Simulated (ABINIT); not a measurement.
Single-point calculation of Co (part 2 of 2)

The same run, continued: Co (2 atoms in the cell); Kohn-Sham DFT of a periodic cell, PBE, JTH PAW PBE v2.0, spin-polarised (ABINIT 10.8.3); cutoff 707.5 eV, 12×12×8 k-mesh, fermi-dirac of 0.1 eV, collinear spins. The structure derives from a Materials Project entry.

Geometry of the input (Å; fractional positions):
```
2.4720  0.0000  0.0000
-1.2360  2.1408  0.0000
0.0000  0.0000  4.0211
Co 0.6667  0.3333  0.7500
Co 0.3333  0.6667  0.2500
```

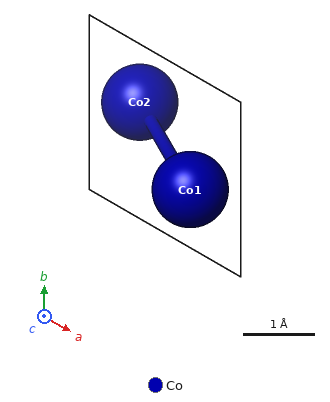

Figure 1. The structure as given in the input (ball-and-stick view of the cell of the calculation, along the c axis; atoms are numbered from 1 in the order of the input). An atom can appear more than once, as a periodic image.

The program's output, continued
```
                       1.000000  1.000000  1.000000  1.000000  1.000000  1.000000
                       1.000000  1.000000  1.000000  1.000000  1.000000  0.000000
                       0.000000  0.000000  0.000000  0.000000
                       1.000000  1.000000  1.000000  1.000000  1.000000  1.000000
                       1.000000  1.000000  1.000000  1.000000  1.000000  1.000000
                       1.000000  1.000000  1.000000  1.000000  1.000000  0.000000
                       0.000000  0.000000  0.000000  0.000000
                       1.000000  1.000000  1.000000  1.000000  1.000000  1.000000
                       1.000000  1.000000  1.000000  1.000000  1.000000  1.000000
                       1.000000  1.000000  1.000000  1.000000  1.000000  0.000000
                       0.000000  0.000000  0.000000  0.000000
                       prtocc : prtvol=0, do not print more k-points.
           occopt           3
        pawecutdg      4.80000000E+01 Hartree
         pawxcdev           0
           prtden           0
        prtebands           0
           prteig           0
            prtwf           0
            rprim      1.0000000000E+00  0.0000000000E+00  0.0000000000E+00
                      -5.0000000000E-01  8.6602540380E-01  0.0000000000E+00
                       0.0000000000E+00  0.0000000000E+00  1.0000000000E+00
          spgroup         194
           spinat      0.0000000000E+00  0.0000000000E+00  2.0000000000E+00
                       0.0000000000E+00  0.0000000000E+00  2.0000000000E+00
           tolvrs      1.00000000E-09
           tsmear      3.67493222E-03 Hartree
            typat      1  1
           useylm           1
                       outvars : Printing only first  50 k-points.
           xangst      1.2359999516E+00  7.1360490479E-01  3.0158580600E+00
                       3.2314526188E-17  1.4272098096E+00  1.0052860200E+00
            xcart      2.3357014002E+00  1.3485178322E+00  5.6991457680E+00
                       6.1065604384E-17  2.6970356643E+00  1.8997152560E+00
             xred      6.6666666667E-01  3.3333333333E-01  7.5000000000E-01
                       3.3333333333E-01  6.6666666667E-01  2.5000000000E-01
            znucl       27.00000

================================================================================

 chkinp: Checking input parameters for consistency.

================================================================================
== DATASET  1 ==================================================================

--- !DatasetInfo
iteration_state: {dtset: 1, }
dimensions: {natom: 2, nkpt: 95, mband: 22, nsppol: 2, nspinor: 1, nspden: 2, mpw: 930, }
cutoff_energies: {ecut:  26.0, pawecutdg:  48.0, }
electrons: {nelect:   3.40000000E+01, charge:   0.00000000E+00, occopt:   3.00000000E+00, tsmear:   3.67493222E-03, }
meta: {optdriver: 0, ionmov: 0, optcell: 0, iscf: 17, paral_kgb: 0, }
...

 Exchange-correlation functional for the present dataset will be:
  GGA: Perdew-Burke-Ernzerhof functional - ixc=11
  J.P.Perdew, K.Burke, M.Ernzerhof, PRL 77, 3865 (1996)

 Real(R)+Recip(G) space primitive vectors, cartesian coordinates (Bohr,Bohr^-1):
 R(1)=  4.6714028  0.0000000  0.0000000  G(1)=  0.2140685  0.1235925  0.0000000
 R(2)= -2.3357014  4.0455535  0.0000000  G(2)=  0.0000000  0.2471850  0.0000000
 R(3)=  0.0000000  0.0000000  7.5988610  G(3)=  0.0000000  0.0000000  0.1315987
 Unit cell volume ucvol=  1.4360639E+02 bohr^3
 Angles (23,13,12)=  9.00000000E+01  9.00000000E+01  1.20000000E+02 degrees

 Coarse grid specifications (used for wave-functions):

 getcut: wavevector=  0.0000  0.0000  0.0000  ngfft=  24  24  36
         ecut(hartree)=     26.000   => boxcut(ratio)=   2.06396

 Fine grid specifications (used for densities):

 getcut: wavevector=  0.0000  0.0000  0.0000  ngfft=  30  30  48
         ecut(hartree)=     48.000   => boxcut(ratio)=   2.02538

--- Pseudopotential description ------------------------------------------------
- pspini: atom type   1  psp file is ./Co.GGA_PBE-JTH.xml
 Pseudopotential format is: paw10
 basis_size (lnmax)=  6 (lmn_size= 18), orbitals=   0   0   1   1   2   2
 Spheres core radius: rc_sph= 2.10903434
 Shapefunction is SIN type: shapef(r)=[sin(pi*r/rshp)/(pi*r/rshp)]**2
 Radius for shape functions =  1.60384542
 Compensation charge density is not taken into account in XC energy/potential

   1.02819556E+03                                ecore*ucvol(ha*bohr**3)
--------------------------------------------------------------------------------

================================================================================

--- !BeginCycle
iteration_state: {dtset: 1, }
solver: {iscf: 17, nstep: 100, nline: 4, wfoptalg: 10, }
tolerances: {tolvrs: 1.00E-09, }
...

     iter   Etot(hartree)      deltaE(h)  residm     nres2   difmagsph maxmagsph
 ETOT  1  -288.57389838683    -2.886E+02 3.863E+01 1.096E+02 3.799E-01 3.799E-01
 ETOT  2  -292.79972783606    -4.226E+00 3.884E-01 1.430E+01 7.295E-01 1.109E+00
 ETOT  3  -292.81209649969    -1.237E-02 6.024E-02 1.633E+00 1.255E-01 1.235E+00
 ETOT  4  -292.81176710972     3.294E-04 2.221E-02 3.403E+00 1.101E-01 1.345E+00
 ETOT  5  -292.81383229443    -2.065E-03 5.309E-02 7.183E-01 7.578E-02 1.421E+00
 ETOT  6  -292.81653266613    -2.700E-03 8.527E-02 1.433E-01 1.785E-01 1.599E+00
 ETOT  7  -292.81669723398    -1.646E-04 3.440E-02 5.754E-02 4.824E-02 1.648E+00
 ETOT  8  -292.81684141768    -1.442E-04 8.371E-03 2.108E-02 2.738E-02 1.675E+00
 ETOT  9  -292.81680414670     3.727E-05 9.741E-04 6.441E-04 9.189E-03 1.684E+00
 ETOT 10  -292.81680344030     7.064E-07 1.816E-03 2.476E-04 1.278E-03 1.683E+00
 ETOT 11  -292.81680403884    -5.985E-07 2.853E-04 3.471E-06 2.727E-03 1.680E+00
 ETOT 12  -292.81680407585    -3.700E-08 2.905E-04 5.213E-06 4.103E-04 1.681E+00
 ETOT 13  -292.81680407263     3.218E-09 6.316E-05 1.457E-07 1.069E-04 1.680E+00
 ETOT 14  -292.81680407317    -5.426E-10 7.702E-05 1.819E-08 4.183E-05 1.680E+00
 ETOT 15  -292.81680407318    -1.393E-11 1.607E-05 4.018E-09 4.566E-06 1.680E+00
 ETOT 16  -292.81680407319    -3.013E-12 2.171E-05 1.138E-10 3.710E-07 1.680E+00

 At SCF step   16       nres2   =  1.14E-10 < tolvrs=  1.00E-09 =>converged.

 Cartesian components of stress tensor (hartree/bohr^3)
  sigma(1 1)= -2.07463937E-04  sigma(3 2)=  0.00000000E+00
  sigma(2 2)= -2.07463939E-04  sigma(3 1)=  0.00000000E+00
  sigma(3 3)= -1.30969101E-04  sigma(2 1)=  0.00000000E+00

--- !ResultsGS
iteration_state: {dtset: 1, }
comment   : Summary of ground state results
lattice_vectors:
- [  4.6714028,   0.0000000,   0.0000000, ]
- [ -2.3357014,   4.0455535,   0.0000000, ]
- [  0.0000000,   0.0000000,   7.5988610, ]
lattice_lengths: [   4.67140,    4.67140,    7.59886, ]
lattice_angles: [ 90.000,  90.000, 120.000, ] # degrees, (23, 13, 12)
lattice_volume:   1.4360639E+02
convergence: {deltae: -3.013E-12, res2:  1.138E-10, residm:  2.171E-05, diffor: null, }
etotal    :  -2.92816804E+02
entropy   :   0.00000000E+00
fermie    :   5.33790400E-01
cartesian_stress_tensor: # hartree/bohr^3
- [ -2.07463937E-04,   0.00000000E+00,   0.00000000E+00, ]
- [  0.00000000E+00,  -2.07463939E-04,   0.00000000E+00, ]
- [  0.00000000E+00,   0.00000000E+00,  -1.30969101E-04, ]
pressure_GPa:   5.3536E+00
xred      :
- [  6.6667E-01,   3.3333E-01,   7.5000E-01, Co]
- [  3.3333E-01,   6.6667E-01,   2.5000E-01, Co]
cartesian_forces: # hartree/bohr
- [  2.88205207E-29,   1.49755819E-28,   6.92086970E-32, ]
- [ -2.88205207E-29,  -1.49755819E-28,  -6.92086970E-32, ]
force_length_stats: {min:   1.52503877E-28, max:   1.52503877E-28, mean:   1.52503877E-28, }
...

 Integrated electronic and magnetization densities in atomic spheres:
 ------------------------------------------------------------------------------------------------------------
 Radius=ratsph(iatom), smearing ratsm=  0.0000. Diff(up-dn)=approximate z local magnetic moment.
    Atom    Radius    up_density   dn_density  Total(up+dn)  Diff(up-dn)
    1 Co   2.10903     8.624767     6.944277     15.569044     1.680490
    2 Co   2.10903     8.624767     6.944277     15.569044     1.680490
 ------------------------------------------------------------------------------------------------------------
  Sum:                17.249534    13.888553     31.138087     3.360980
 Total magnetization (from the atomic spheres):                3.360980
 Total magnetization (exact up - dn):                          3.211603

================================================================================

 ----iterations are completed or convergence reached----

 Mean square residual over all n,k,spin=   95.315E-10; max=  21.709E-06
 reduced coordinates (array xred) for    2 atoms
       0.666666666667      0.333333333333      0.750000000000
       0.333333333333      0.666666666667      0.250000000000
 rms dE/dt=  3.2978E-28; max dE/dt=  5.3853E-28; dE/dt below (all hartree)
    1       0.000000000000     -0.000000000000     -0.000000000000
    2       0.000000000000      0.000000000000      0.000000000000

 cartesian coordinates (angstrom) at end:
    1      1.23599995160000     0.71360490478745     3.01585806000000
    2      0.00000000000000     1.42720980957489     1.00528602000000

 cartesian forces (hartree/bohr) at end:
    1      0.00000000000000     0.00000000000000     0.00000000000000
    2     -0.00000000000000    -0.00000000000000    -0.00000000000000
 frms,max,avg= 8.8048154E-29 1.4975582E-28   0.000E+00  0.000E+00  0.000E+00 h/b

 cartesian forces (eV/Angstrom) at end:
    1      0.00000000000000     0.00000000000000     0.00000000000000
    2     -0.00000000000000    -0.00000000000000    -0.00000000000000
 frms,max,avg= 4.5276181E-27 7.7007538E-27   0.000E+00  0.000E+00  0.000E+00 e/A
 length scales=  4.671402800319  4.671402800319  7.598861024015 bohr
              =  2.471999903200  2.471999903200  4.021144080000 angstroms
 Fermi (or HOMO) energy (hartree) =   0.53379   Average Vxc (hartree)=  -0.47465
 Magnetization (Bohr magneton)=  3.21158977E+00
 Total spin up =  1.86057949E+01   Total spin down =  1.53942051E+01
 Eigenvalues (hartree) for nkpt=  95  k points, SPIN UP:
 kpt#   1, nband= 22, wtk=  0.00087, kpt=  0.0000  0.0000  0.0000 (reduced coord)
  -2.99769   -2.99548   -1.65282   -1.64165   -1.64165   -1.64010   -1.63984   -1.63984
   0.19807    0.33992    0.43547    0.43746    0.43746    0.44916    0.44916    0.46310
   0.46310    0.50426    0.50426    0.52489    0.76868    1.34327
      occupation numbers for kpt#   1
   1.00000    1.00000    1.00000    1.00000    1.00000    1.00000    1.00000    1.00000
   1.00000    1.00000    1.00000    1.00000    1.00000    1.00000    1.00000    1.00000
   1.00000    0.99968    0.99968    0.91842    0.00000    0.00000
 prteigrs : prtvol=0 or 1, do not print more k-points.

 Eigenvalues (hartree) for nkpt=  95  k points, SPIN DOWN:
 kpt#   1, nband= 22, wtk=  0.00087, kpt=  0.0000  0.0000  0.0000 (reduced coord)
  -2.92223   -2.91986   -1.57971   -1.56799   -1.56799   -1.56605   -1.56605   -1.56588
   0.19808    0.37397    0.49511    0.49753    0.49753    0.51123    0.51123    0.52296
   0.52850    0.52850    0.57412    0.57412    0.80689    1.33248
      occupation numbers for kpt#   1
   1.00000    1.00000    1.00000    1.00000    1.00000    1.00000    1.00000    1.00000
   1.00000    1.00000    0.99997    0.99995    0.99995    0.99785    0.99785    0.95019
   0.80853    0.80853    0.00002    0.00002    0.00000    0.00000
 prteigrs : prtvol=0 or 1, do not print more k-points.

 Fermi (or HOMO) energy (eV) =  14.52518   Average Vxc (eV)= -12.91585
 Eigenvalues (   eV  ) for nkpt=  95  k points, SPIN UP:
 kpt#   1, nband= 22, wtk=  0.00087, kpt=  0.0000  0.0000  0.0000 (reduced coord)
 -81.57143  -81.51129  -44.97546  -44.67152  -44.67152  -44.62941  -44.62233  -44.62233
   5.38969    9.24982   11.84979   11.90382   11.90382   12.22233   12.22233   12.60162
  12.60162   13.72171   13.72171   14.28307   20.91693   36.55229
 prteigrs : prtvol=0 or 1, do not print more k-points.

 Eigenvalues (   eV  ) for nkpt=  95  k points, SPIN DOWN:
 kpt#   1, nband= 22, wtk=  0.00087, kpt=  0.0000  0.0000  0.0000 (reduced coord)
 -79.51789  -79.45334  -42.98616  -42.66724  -42.66724  -42.61446  -42.61446  -42.60970
   5.38997   10.17630   13.47276   13.53837   13.53837   13.91123   13.91123   14.23034
  14.38113   14.38113   15.62266   15.62266   21.95655   36.25853
 prteigrs : prtvol=0 or 1, do not print more k-points.

--- !EnergyTerms
iteration_state     : {dtset: 1, }
comment             : Components of total free energy in Hartree
kinetic             :  2.35717306659135E+01
hartree             :  6.80902371206005E+01
xc                  : -6.31544049395789E+00
Ewald energy        : -2.00818620301223E+02
psp_core            :  7.15981754359691E+00
local_psp           : -2.35580770073036E+02
PAW spherical_terms :  5.10786078050597E+01
internal            : -2.92814437733046E+02
'-kT*entropy'       : -2.36250639962254E-03
total_energy        : -2.92816800239446E+02
total_energy_eV     : -7.96795105062783E+03
...

--- !EnergyTermsDC
iteration_state     : {dtset: 1, }
comment             : '"Double-counting" decomposition of free energy'
band_energy         : -2.31749881678047E+01
Ewald energy        : -2.00818620301223E+02
psp_core            :  7.15981754359691E+00
xc_dc               : -6.61768446092203E+01
PAW spherical_terms : -9.80380603213540E+00
internal            : -2.92814441566787E+02
'-kT*entropy'       : -2.36250639962254E-03
total_energy_dc     : -2.92816804073186E+02
total_energy_dc_eV  : -7.96795115494922E+03
...

--- !EnergyTermsWithPAWCore
iteration_state     : {dtset: 1, }
comment             : 'Components of total free energy, including PAW core contributions'
Total energy        : -2.78689938569141E+03
Total energy DC     : -2.78689938952515E+03
Total energy (eV)   : -7.58353956127361E+04
Total energy DC (eV): -7.58353957170575E+04
...

 Cartesian components of stress tensor (hartree/bohr^3)
  sigma(1 1)= -2.07463937E-04  sigma(3 2)=  0.00000000E+00
  sigma(2 2)= -2.07463939E-04  sigma(3 1)=  0.00000000E+00
  sigma(3 3)= -1.30969101E-04  sigma(2 1)=  0.00000000E+00

-Cartesian components of stress tensor (GPa)         [Pressure=  5.3536E+00 GPa]
- sigma(1 1)= -6.10379975E+00  sigma(3 2)=  0.00000000E+00
- sigma(2 2)= -6.10379981E+00  sigma(3 1)=  0.00000000E+00
- sigma(3 3)= -3.85324398E+00  sigma(2 1)=  0.00000000E+00

== END DATASET(S) ==============================================================
================================================================================

 -outvars: echo values of variables after computation  --------
            acell      4.6714028003E+00  4.6714028003E+00  7.5988610240E+00 Bohr
           etotal     -2.9281680407E+02
            fcart      2.8820520711E-29  1.4975581852E-28  6.9208696999E-32
                      -2.8820520711E-29 -1.4975581852E-28 -6.9208696999E-32
            rprim      1.0000000000E+00  0.0000000000E+00  0.0000000000E+00
                      -5.0000000000E-01  8.6602540380E-01  0.0000000000E+00
                       0.0000000000E+00  0.0000000000E+00  1.0000000000E+00
           strten     -2.0746393683E-04 -2.0746393862E-04 -1.3096910070E-04
                       0.0000000000E+00  0.0000000000E+00  0.0000000000E+00
           xangst      1.2359999516E+00  7.1360490479E-01  3.0158580600E+00
                       3.2314526188E-17  1.4272098096E+00  1.0052860200E+00
             xred      6.6666666667E-01  3.3333333333E-01  7.5000000000E-01
                       3.3333333333E-01  6.6666666667E-01  2.5000000000E-01
 Calculation completed.
```

Key numbers

```json
{"quantity": "outcome", "value": "converged"}
{"quantity": "space group (tolerance 0.01 Å)", "value": "P6₃/mmc (194)"}
{"quantity": "electrons treated", "value": "34"}
{"quantity": "free energy", "value": "−7967.9512 eV"}
{"quantity": "Fermi energy", "value": "14.525 eV"}
{"quantity": "gap on the k-point mesh", "value": "none (metallic)"}
{"quantity": "net moment of the cell", "value": "3.21 μB"}
{"quantity": "pressure", "value": "5.35 GPa"}
{"quantity": "largest force (length of the vector)", "value": "under 0.001 eV/Å"}
{"quantity": "hardware", "value": "1 thread of Arm Neoverse V1, 24 GiB of memory available, shared host"}
```

Remarks

The cell is under a pressure of 5.4 GPa at this level, so it is not at its volume of zero pressure.
